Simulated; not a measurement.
The input:

```
crystal:
  lattice:
    - [0.0, 3.5329444584, 3.5329444584]
    - [3.5329444584, 0.0, 3.5329444584]
    - [3.5329444584, 3.5329444584, 0.0]
  atoms:
    - { symbol: Ca, position: [0.0, 0.0, 0.0] }
    - { symbol: Ca, position: [0.25, 0.25, 0.25] }
    - { symbol: Ni, position: [0.625, 0.625, 0.625] }
    - { symbol: Ni, position: [0.125, 0.625, 0.625] }
    - { symbol: Ni, position: [0.625, 0.125, 0.625] }
    - { symbol: Ni, position: [0.625, 0.625, 0.125] }
basis:
  ecutwfc: 420
kpoints:
  mp_grid: { grid: [10, 10, 10] }
  band_path:
    path:
      - [[0.0, 0.0, 0.0], [0.5, 0.0, 0.5], [0.625, 0.25, 0.625]]
      - [[0.375, 0.375, 0.75], [0.0, 0.0, 0.0], [0.5, 0.5, 0.5], [0.5, 0.25, 0.75], [0.5, 0.0, 0.5]]
    npoints: 14
hamiltonian:
  xc: pbesol
scf:
  occupations: { method: gaussian, width: 0.1 }
  n_extra_bands: 15
output:
  forces: true
  stress: true
  eigenvalues: true
  populations: true
  dos: { projected: true, de: 0.02, nscf_kmesh: { grid: [15, 15, 15] } }
  bader: true
  write_density: true
  write_potential: true
  elf: true
  volumetric_format: npy
```

Command:
```bash
dft run input.yaml --threads 2 --pin off --max-ram 5120MiB --backend cpu --events-out ev --progress --plain --runs-dir out
```

What will the band structure and density of states look like? The path is Γ–X–U|K–Γ–L–W–X.

A metal: 5 bands cross the Fermi level along this path. At Γ the nearest levels lie 0.74 eV below and 0.14 eV above the Fermi level. The density of states at the Fermi level isn't well fixed here: it changes fast, and within 0.3 eV it runs from 2.3 to 6.8 per eV and cell. By projected weight, the states within 0.3 eV of the Fermi level are Ni 3d (85 %).

The run has no spin polarisation, so a magnetic state may lie lower.

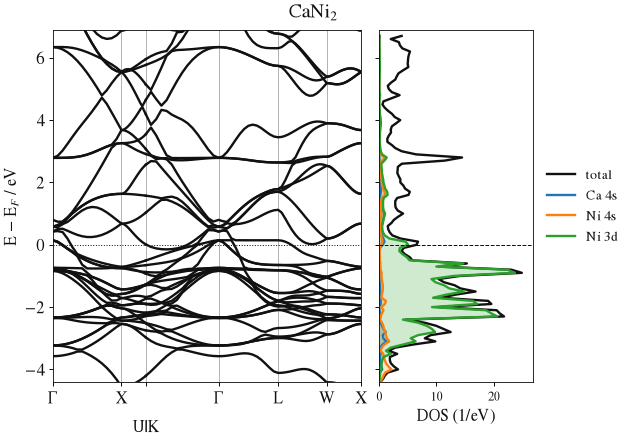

Band structure and density of states. Energies are counted from the Fermi level. The partial curves are projected on Löwdin-orthogonalised atomic shells; they sum to less than the total at higher energies, where shells without a projector contribute.

Run time: a run of the PBEsol single point behind this (6 atoms in its input) needed 45 s on 2 threads of Arm Neoverse V2, with a peak memory of 0.63 GiB. The host was shared, so the time is rough. The program was a development build.
